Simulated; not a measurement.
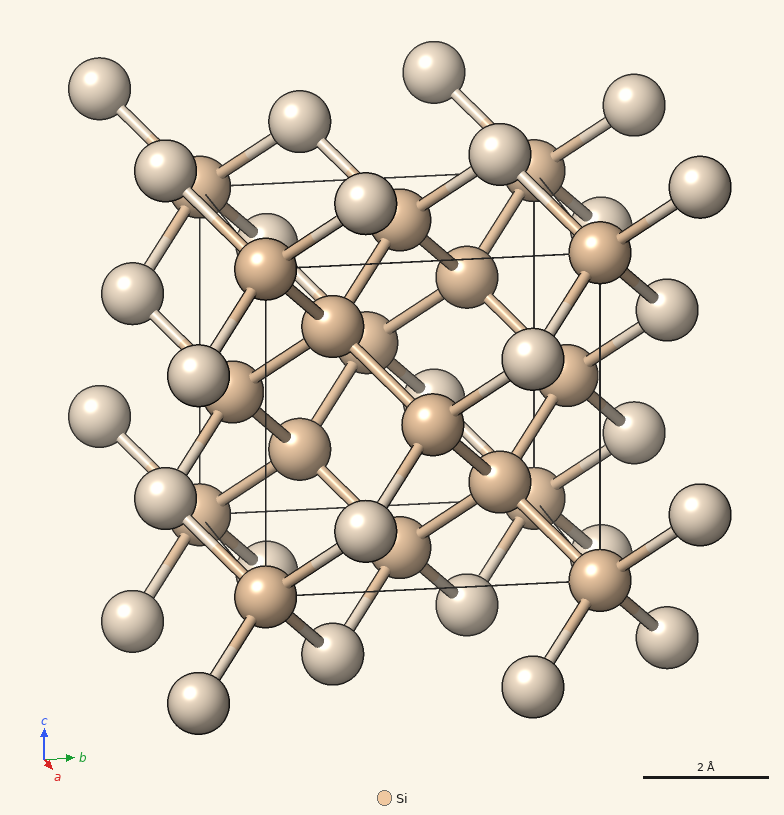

Figure: ball-and-stick view slightly off an axis. The edges of the drawn cell (a repeat of the simulation cell) are marked. Outside the box, the atoms bonded to those within are drawn, in fainter colours.

Si, a = 5.444 Å, b = 5.488 Å, c = 5.444 Å, α = 90.00°, β = 90.00°, γ = 90.00°. Strictly the space group is I4_1/amd (No. 141, within 0.01 Å). It is a distorted form of a face-centred cubic structure, space group Fd-3m (No. 227) within 0.25 Å: diamond. Starting structure: a structure listed in the Materials Project. The cell was then strained or its atoms displaced on purpose. It went into a calculation with the program.

This one geometry was computed with an electronic-structure code (DFT, plane waves, PAW) at three levels of theory: PBE, r2SCAN and HSE06. It was relaxed with r2SCAN and then strained.

Which level gives the highest pressure at this volume, and what does that say about its equilibrium volume?

Answer. Highest: PBE (0.6 GPa), which points to the largest equilibrium volume. Lowest, with the smallest volume: r2SCAN (-0.8 GPa) and HSE06 (-1.0 GPa). Levels within 0.5 GPa of each other can't be told apart.

How does the band gap change with the level of theory?

Answer. PBE: a gap of 0.55 eV, indirect; r2SCAN: a gap of 0.74 eV, indirect; HSE06: a gap of 1.11 eV, indirect.

Collect the results in a table.

Answer.
| level | cutoff (eV) | k-mesh of the run's cell | gap (eV) | pressure (GPa) |
| --- | --- | --- | --- | --- |
| PBE | 420 | 8×8×8 | 0.55 | 0.6 |
| r2SCAN | 500 | 8×8×8 | 0.74 | -0.8 |
| HSE06 | 420 | 6×6×6 | 1.11 | -1.0 |

Gaps are taken on the k-mesh, the band path or extra points of each run.

Wall-clock times with 2 atoms in the input: PBE single point, 0.49 s; r2SCAN single point, 1 s; HSE06 single point, 15 s. They ran on 4 threads of Arm Neoverse V2. Launch command: `dft run input.yaml --threads 4 --pin off --max-ram 5529MiB --backend cpu --events-out ev --progress --plain --runs-dir out`. Each time covers all that its run computed. The hosts were shared, and the program was a development build.
